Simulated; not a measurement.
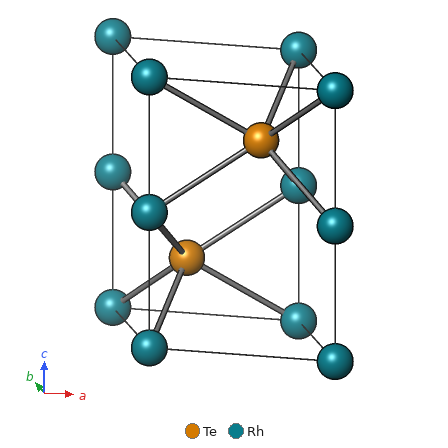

System: TeRh, space group P6_3/mmc (No. 194). The picture shows the conventional cell.

Structure:
```
Te Rh
1.0
     4.10607    0.00000    0.00000
    -2.05304    3.55596    0.00000
     0.00000    0.00000    5.77701
Te Rh
2 2
Direct
  0.33333 0.66667 0.25000
  0.66667 0.33333 0.75000
  0.00000 0.00000 0.00000
  0.00000 0.00000 0.50000
```

Input of one of the runs behind the figure:
```
crystal:
  lattice:
    - [4.1026063228, 0.0, 0.0]
    - [-2.0513031614, 3.5529612973, 0.0]
    - [0.0, 0.0, 5.7867771297]
  atoms:
    - { symbol: Te, position: [0.3333333333, 0.6666666667, 0.25] }
    - { symbol: Te, position: [0.6666666667, 0.3333333333, 0.75] }
    - { symbol: Rh, position: [0.0, 0.0, 0.0] }
    - { symbol: Rh, position: [0.0, 0.0, 0.5] }
basis:
  ecutwfc: 420
  ecutrho_ratio: 4
kpoints:
  mp_grid: { grid: [8, 8, 4] }
hamiltonian:
  xc: { exchange: rpw86, correlation: pbe }
  dispersion: rvv10
scf:
  occupations: { method: gaussian, width: 0.05 }
output:
  forces: true
  stress: true
  eigenvalues: true
relax:
  f_tol: 0.01
  max_steps: 40
  cell: { stress_tol: 0.1, fix: [volume] }
```

Launched with:
```bash
dft run input.yaml --threads 4 --pin off --max-ram 8192MiB --backend cpu --events-out ev --progress --plain --runs-dir out
```

Method: plane-wave density functional theory, PAW datasets, Gaussian smearing 0.05 eV: equation of state, the given zero-pressure cell scaled in volume with shape and atoms relaxed (as far as symmetry leaves them free). Level: rPW86-PBE with rVV10, no spin polarisation. The state reached is without moments.

```tsv
setting	value
exact exchange fraction	0
fraction rule	fixed
exchange screening	0 1/Å
wave cutoff	420 eV
k mesh	8×8×4
```

V(given) is 21.09 Å³/atom.

Describe the result: the energy above the given cell against V/V(given). The V/V(given) takes the values 0.96, 0.98, 1.00, 1.02, 1.04.

The energy above the given cell is 12.87 meV/atom at V/V(given) 0.96 and 11.06 meV/atom at 1.04; the lowest computed point is at V/V(given) 1.00 (0.00 meV/atom). The bulk modulus is 113 GPa. The bulk modulus pressure slope is 3.54. The gap on the k mesh is 0 eV.

| V/V(given) | energy above the given cell (meV/atom) |
| --- | --- |
| 0.96 | 12.87 |
| 0.98 | 3.19 |
| 1.00 | 0.00 |
| 1.02 | 2.83 |
| 1.04 | 11.06 |

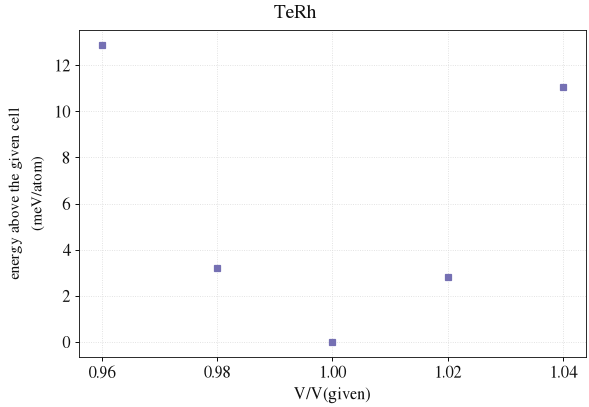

Limits of the calculation: no spin-orbit coupling, which matters for these elements.

Time and hardware: 5 of the runs behind this (inputs of 4 atoms) took 3.1 to 4.7 s of wall time each (median 4.3 s), on 4 threads of Arm Neoverse V2. The hosts were shared, and the program was a development build.
